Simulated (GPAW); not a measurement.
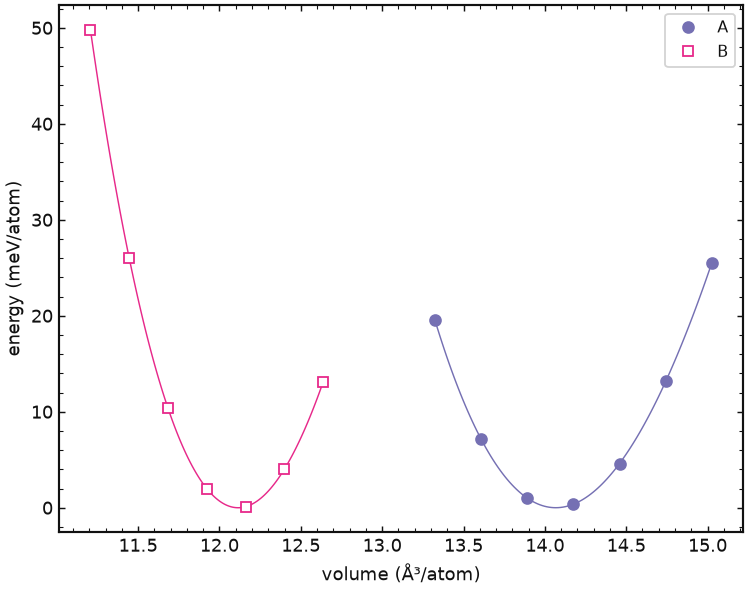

The figure compares two calculations of the energy against volume, each curve from its own zero. The first is for SnO₂, space group P4_2/mnm (No. 136).

The cell holds 6 atoms.

Calculation (GPAW 26.7.0): PAW DFT in plane waves, on a grid or in atomic orbitals, no spin polarisation; energies at scaled volumes of the given cell, shape and fractions fixed, counted from the fit's minimum, third-order Birch-Murnaghan fit. Level: PBEsol.

| setting | value |
| --- | --- |
| k mesh | 6×6×8 |
| occupations | Fermi–Dirac |
| smearing width | 0.05 eV |
| potentials | PAW data sets made by gpaw setup for the functional |
| wave cutoff | 800 eV |
| program settings | basis pw |

In the second, Sn is replaced by Pb on all its sites, which gives PbO₂ in the same structure.

### Which of A and B is the second calculation, and what did the change do?

A. The equilibrium volume rises from 12.12 to 14.07 Å³/atom (+16 %) and the bulk modulus falls from 202 to 143 GPa (−29 %).

For SnO₂, limits of the calculation: the atomic fractions, and in a volume scan the shape, are frozen while scaling, which makes layered, chain and framework solids too stiff.

For PbO₂, limits of the calculation: spin-orbit coupling left out, heavy elements; the atomic fractions, and in a volume scan the shape, are frozen while scaling, which makes layered, chain and framework solids too stiff.

V0 and the bulk modulus come from third-order Birch–Murnaghan fits.

Of two timed runs behind this (PBEsol equation of state; inputs of 6 atoms), the shorter took 5.2 min of wall time and the longer 6.1 min, on 4 MPI ranks of Arm Neoverse V1 or Intel Xeon Platinum 8375C (Ice Lake). The hosts were shared with other jobs.
